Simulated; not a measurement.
## What a change does: single-point calculation on BN

System: BN (P1, 4 atoms in the cell).
Method of the first run: DFT LDA, scalar-relativistic, plane waves, PAW, no spin polarisation.

The structure derives from an entry of the Crystallography Open Database. Text and figures count atoms from 1; the logs count them from 0 in places.

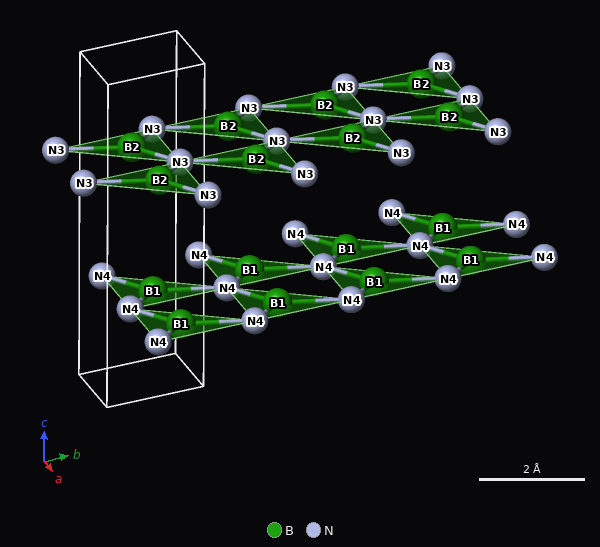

Fig. 1: The structure as given in the input (polyhedral view of the cell of the calculation, repeated 2 × 4 × 1, seen slightly off an axis; polyhedra are completed across the faces of the cell; atoms are numbered from 1 in the order of the input).

Input, the first run:
```yaml
crystal:
  lattice:
    - [2.4874705166, 0.011940321, 0.0188291366]
    - [-1.233394637, 2.1665242619, -0.0237088463]
    - [0.049160834, -0.043094359, 6.4507731278]
  atoms:
    - { symbol: B, position: [0.3359159255, 0.6670978489, 0.2497603258] }
    - { symbol: B, position: [0.6760233782, 0.3424106221, 0.7506237684] }
    - { symbol: "N", position: [0.3200074422, 0.6567046683, 0.7500768434] }
    - { symbol: "N", position: [0.6680532541, 0.3337868607, 0.2495390624] }
basis:
  ecutwfc: 420
kpoints:
  mp_grid: { grid: [12, 12, 4] }
hamiltonian:
  xc: lda
scf:
  occupations: { method: gaussian, width: 0.05 }
output:
  forces: true
  stress: true
  eigenvalues: true
```

Command:
```bash
dft run input.yaml --threads 4 --pin off --max-ram 9216MiB --backend cpu --events-out ev --progress --plain --runs-dir out
```

Hardware: 4 threads of Arm Neoverse V2, 24 GiB of memory available, shared host.

Output, shortened to warnings, some set-up lines, iterations and results (the first run):
```
Basis set: ecut = 420 eV, 677 PW (Γ)
Symmetry: 1 space group operations
k-points: 292 of 576 (time reversal used)
Initial density: superposition of atomic densities (neutral atoms: chi_scale 0, normalization atom), corrected by the library's trained network
[...]
SCF iter   1: F=—  HF=-1052.629522 eV  |F-HF|=—  |Δ(HF+E_count)|=         —  Δρ=8.39e-3  dr2=2.23e-2  ethr=1.77e-3  ⟨swp⟩=6.6  Hψ=21183  notcnv=0
SCF iter   2: F=—  HF=-1052.624040 eV  |F-HF|=—  |Δ(HF+E_count)|=   5.48e-3  Δρ=4.00e-3  dr2=2.51e-3  ethr=1.40e-4  ⟨swp⟩=2.9  Hψ=9095  notcnv=0
SCF iter   3: F=—  HF=-1052.623299 eV  |F-HF|=—  |Δ(HF+E_count)|=   7.41e-4  Δρ=1.52e-3  dr2=3.44e-4  ethr=1.57e-5  ⟨swp⟩=2.3  Hψ=5718  notcnv=0
SCF iter   4: F=—  HF=-1052.623218 eV  |F-HF|=—  |Δ(HF+E_count)|=   8.08e-5  Δρ=2.50e-4  dr2=1.02e-5  ethr=2.15e-6  ⟨swp⟩=1.0  Hψ=3504  notcnv=0
SCF iter   5: F=—  HF=-1052.623217 eV  |F-HF|=—  |Δ(HF+E_count)|=   8.50e-7  Δρ=2.08e-5  dr2=1.34e-7  ethr=6.38e-8  ⟨swp⟩=2.2  Hψ=5804  notcnv=0
SCF iter   6: F=-1052.623217 eV  HF=-1052.623217 eV  |F-HF|=2.35e-8  |Δ(HF+E_count)|=   3.14e-9  Δρ=8.10e-6  dr2=3.19e-8  ethr=6.25e-10  ⟨swp⟩=4.9  Hψ=14201  notcnv=0
SCF 1 converged in 6 iterations: F = -1052.623217 eV  dr2 = 3.19e-8
SCF converged after 6 iterations
Free energy (F): -1052.623217 eV
Harris-Foulkes:  -1052.623217 eV  (|F-HF|=2.35e-8)
Internal energy: -1052.623217 eV  (E = F + TS)
E sigma→0 (E₀):  -1052.623217 eV
Fermi energy:    6.815037 eV
--- Per-component energies (eV) ---
  E_band       = -36.242275
  E_kinetic    = 366.633425
  E_local      = -667.972201  (includes V_loc(G=0)·N_el)
  E_nonlocal   = 119.939451
  E_hartree    = 210.679482
  E_xc         = -182.306368
  E_vxc        = -227.343239  (∫ρ·V_xc dr)
  E_paw        = -383.598377  (= ΣΔE_a)
  E_vpaw       = -48.857582  (= ΣTr[D̂ρ^β])
  E_aug_tail   = 0.000190  (compensation charges beyond the density's cutoff)
  E_ewald      = -516.250576
  E_core_change = 0.251757  (= ΣΔE_core)
  E_smearing   = -0.000000  (= −TS)
  E_closure    = 0.000000  (closes the sum)
  Σ components = -1052.623217   (vs F -1052.623217, Δ=0.00e0)
--- Forces (eV/Å), atoms counted from 1 ---
  atom   1  B     -0.25468283     0.11182055    -0.01779677
  atom   2  B     -1.41954780    -1.75305689    -0.04586262
  atom   3  N      1.41992387     1.75658102     0.04336829
  atom   4  N      0.25431301    -0.11533978     0.02028941
  max |Σ_I F_I| component: 6.25e-6 eV/Å
--- Stress (GPa, compression-positive) ---
        2.366266      -1.665633      -0.089312
       -1.665632      -8.661786       0.080272
       -0.089312       0.080272       0.156148
  P = ⅓ Tr σ = -2.0465 GPa (-20.465 kbar)
```

The second run used a changed input.

The two runs side by side:

| quantity | the first run | the second run |
| --- | --- | --- |
| outcome | converged | converged |
| free energy per atom (eV) | −263.1558 | −263.1515 |
| gap on the mesh (eV) | 3.92 | 3.92 |
| pressure (GPa) | −2.05 | −2.07 |
| largest force (eV/Å) | 2.259 | 2.262 |
| SCF iterations | 6 | 6 |
| irreducible k-points | 292 | 292 |
| plane waves at Γ | 677 | 623 |
| wall time (shared host) | 2.1 s | 2 s |

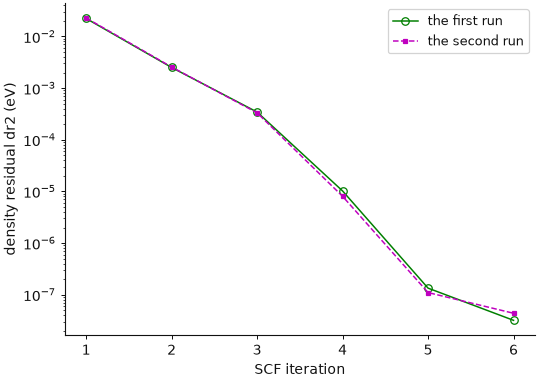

Fig. 2: Convergence of the two runs: density residual dr2 against the SCF iteration. The first run takes 6 iterations in all, and the second run takes 6.

Which change of the input explains these differences?

The change (lines with − go, lines with + come):
```diff
-  ecutwfc: 420
+  ecutwfc: "400 eV"
```

The free energy of the second run is 4.3 meV per atom higher, which measures how much it depends on this numerical setting. More plane waves can only lower the energy of a fixed Hamiltonian, so the higher cutoff gives the lower value. The number of SCF iterations is the same. The plane waves at Γ go from 677 to 623.

Output, shortened to warnings, some set-up lines, iterations and results (the second run):
```
Warning: basis.ecutwfc = 400 eV is below the records' recommended 420 eV, and the density's cutoff is lower with it unless basis.ecutrho_ratio is high enough to keep the records' density cutoff: compare with a run at a higher cutoff
Basis set: ecut = 400 eV, 623 PW (Γ)
Symmetry: 1 space group operations
k-points: 292 of 576 (time reversal used)
Initial density: superposition of atomic densities (neutral atoms: chi_scale 0, normalization atom), corrected by the library's trained network
[...]
SCF iter   1: F=—  HF=-1052.612472 eV  |F-HF|=—  |Δ(HF+E_count)|=         —  Δρ=8.39e-3  dr2=2.28e-2  ethr=1.77e-3  ⟨swp⟩=6.5  Hψ=21022  notcnv=0
SCF iter   2: F=—  HF=-1052.606916 eV  |F-HF|=—  |Δ(HF+E_count)|=   5.56e-3  Δρ=3.97e-3  dr2=2.56e-3  ethr=1.42e-4  ⟨swp⟩=2.8  Hψ=9095  notcnv=0
SCF iter   3: F=—  HF=-1052.606180 eV  |F-HF|=—  |Δ(HF+E_count)|=   7.37e-4  Δρ=1.48e-3  dr2=3.32e-4  ethr=1.60e-5  ⟨swp⟩=2.3  Hψ=5715  notcnv=0
SCF iter   4: F=—  HF=-1052.606111 eV  |F-HF|=—  |Δ(HF+E_count)|=   6.87e-5  Δρ=2.16e-4  dr2=8.03e-6  ethr=2.07e-6  ⟨swp⟩=1.0  Hψ=3504  notcnv=0
SCF iter   5: F=—  HF=-1052.606112 eV  |F-HF|=—  |Δ(HF+E_count)|=   8.38e-7  Δρ=2.13e-5  dr2=1.10e-7  ethr=5.02e-8  ⟨swp⟩=2.3  Hψ=5838  notcnv=0
SCF iter   6: F=-1052.606112 eV  HF=-1052.606112 eV  |F-HF|=3.51e-8  |Δ(HF+E_count)|=   8.96e-9  Δρ=7.84e-6  dr2=4.37e-8  ethr=6.25e-10  ⟨swp⟩=4.8  Hψ=13764  notcnv=0
SCF 1 converged in 6 iterations: F = -1052.606112 eV  dr2 = 4.37e-8
SCF converged after 6 iterations
Free energy (F): -1052.606112 eV
Harris-Foulkes:  -1052.606112 eV  (|F-HF|=3.51e-8)
Internal energy: -1052.606112 eV  (E = F + TS)
E sigma→0 (E₀):  -1052.606112 eV
Fermi energy:    6.815013 eV
--- Per-component energies (eV) ---
  E_band       = -36.247902
  E_kinetic    = 366.816196
  E_local      = -667.938259  (includes V_loc(G=0)·N_el)
  E_nonlocal   = 119.739829
  E_hartree    = 210.670345
  E_xc         = -182.357493
  E_vxc        = -227.410804  (∫ρ·V_xc dr)
  E_paw        = -383.538082  (= ΣΔE_a)
  E_vpaw       = -48.794904  (= ΣTr[D̂ρ^β])
  E_aug_tail   = 0.000171  (compensation charges beyond the density's cutoff)
  E_ewald      = -516.250576
  E_core_change = 0.251757  (= ΣΔE_core)
  E_smearing   = -0.000000  (= −TS)
  E_closure    = -0.000000  (closes the sum)
  Σ components = -1052.606112   (vs F -1052.606112, Δ=0.00e0)
--- Forces (eV/Å), atoms counted from 1 ---
  atom   1  B     -0.25523430     0.11212716    -0.01775456
  atom   2  B     -1.42136139    -1.75568462    -0.04593613
  atom   3  N      1.42174874     1.75924384     0.04336503
  atom   4  N      0.25485033    -0.11568909     0.02032465
  max |Σ_I F_I| component: 3.39e-6 eV/Å
--- Stress (GPa, compression-positive) ---
        2.339427      -1.661112      -0.089972
       -1.661112      -8.704402       0.083644
       -0.089972       0.083644       0.147530
  P = ⅓ Tr σ = -2.0725 GPa (-20.725 kbar)
```

For the second run: These settings are looser than, or depart from, a standard set-up, so the numbers are not reference values for this system. Warnings: the cutoff is below the recommended one.
